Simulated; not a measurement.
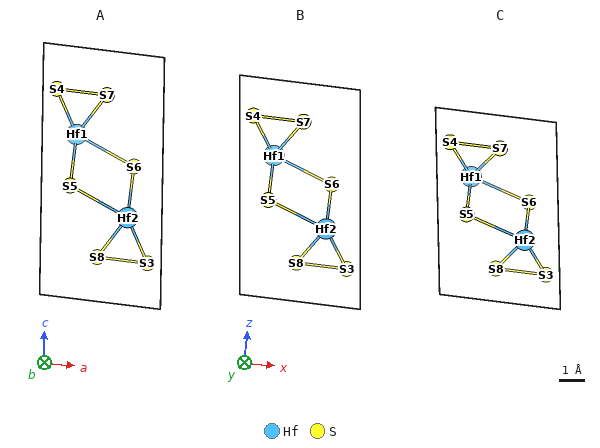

Energy scan for crystalline HfS3 (P2_1/m), in which the cell is strained along z alone, with the atoms kept at their fractional coordinates. x, y and z are the Cartesian axes of the input. The picture is a ball-and-stick view of the cell of the calculation, seen along the b axis.

Level of theory: DFT PBEsol, scalar-relativistic, plane waves, PAW. Settings: plane-wave cutoff 420 eV; k-point mesh 6 × 8 × 4; occupations gaussian; smearing width 0.05 eV; no spin polarisation. Energies (free energies at the smearing named) are counted from the relaxed crystal.

Question: Order these geometries by energy, lowest first.

Answer: Lowest first: B (the strain 0.00, 0.0 meV/atom), A (the strain 0.15, 183.4 meV/atom), C (the strain −0.15, 277.4 meV/atom). Over the whole scan: of the computed points the lowest is at the strain 0.00, 0.0 meV/atom. The distortion keeps the space group P2_1/m. At the strain −0.15 the cell of the drawing goes c 9.079 → 7.741 Å, β 97.1° → 98.4°.

Limits of the set-up: layers or molecules are held without a dispersion correction, so any spacing between them is unreliable.

Timing: 10 of the runs behind this (PBEsol single point; inputs of 8 atoms) needed 17 to 28 s of wall time each (median 20 s), on 2 threads of Arm Neoverse V1. Launch command: `dft run input.yaml --threads 2 --pin off --max-ram 5120MiB --backend cpu --events-out ev --progress --plain --runs-dir out`. The hosts were shared, so the times are rough. The program was a development build.
